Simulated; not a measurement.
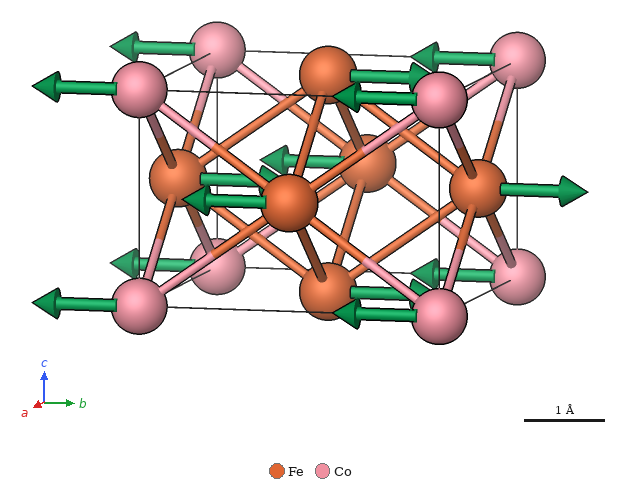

The lowest optical mode of a crystal of Fe$_{3}$Co, space group P4/mmm (No. 123), at the zone centre. The green arrows are the displacements of the atoms (eigenvector over the root of the mass), of arbitrary overall length and sign. A ball-and-stick model of the cell of the calculation, seen slightly off an axis.

Level of theory: DFT LDA, scalar-relativistic, plane waves, PAW.

Input file:
```yaml
crystal:
  lattice:
    - [3.9118920232, 0.0, 0.0]
    - [0.0, 3.9118920232, 0.0]
    - [0.0, 0.0, 2.7559011136]
  atoms:
    - { symbol: Fe, position: [0.5, 0.5, 0.0], spin: 2.33 }
    - { symbol: Fe, position: [0.5, 0.0, 0.5], spin: 2.64 }
    - { symbol: Fe, position: [0.0, 0.5, 0.5], spin: 2.64 }
    - { symbol: Co, position: [0.0, 0.0, 0.0], spin: 1.88 }
basis:
  ecutwfc: 420
kpoints:
  mp_grid: { grid: [12, 12, 16] }
hamiltonian:
  xc: lda
scf:
  occupations: { method: gaussian, width: 0.2 }
output:
  eigenvalues: true
  populations: true
magnetization:
  spin_polarized: true
phonons:
  method: dfpt
  eigenvectors: true
```

Run as
```bash
dft run input.yaml --threads 2 --pin off --max-ram 6144MiB --backend cpu --events-out ev --progress --plain --runs-dir out
```

The frequencies depend somewhat on the k-mesh and the smearing.

Is the structure stable against all modes at this point?

Answer. Yes: this softest mode has a real frequency, and so have all others here. That speaks for this wave vector alone: the rest of the zone isn't judged here. This is the E_u mode (doubly degenerate; one member of the set is drawn) at 180 cm⁻¹, the lowest optical level, infrared-active by symmetry. All motion is along b; the kinetic energy is shared as Fe 75 %, Co 25 %. In this calculation the crystal has no gap, so free carriers would screen its infrared response.

Time and hardware: the LDA phonon run behind this took 27 min (wall time) on 2 threads of Intel Xeon at 2.5 GHz (Skylake/Cascade Lake), with a peak memory of 3.8 GiB. The host was shared, so the time is rough. The program was a development build.
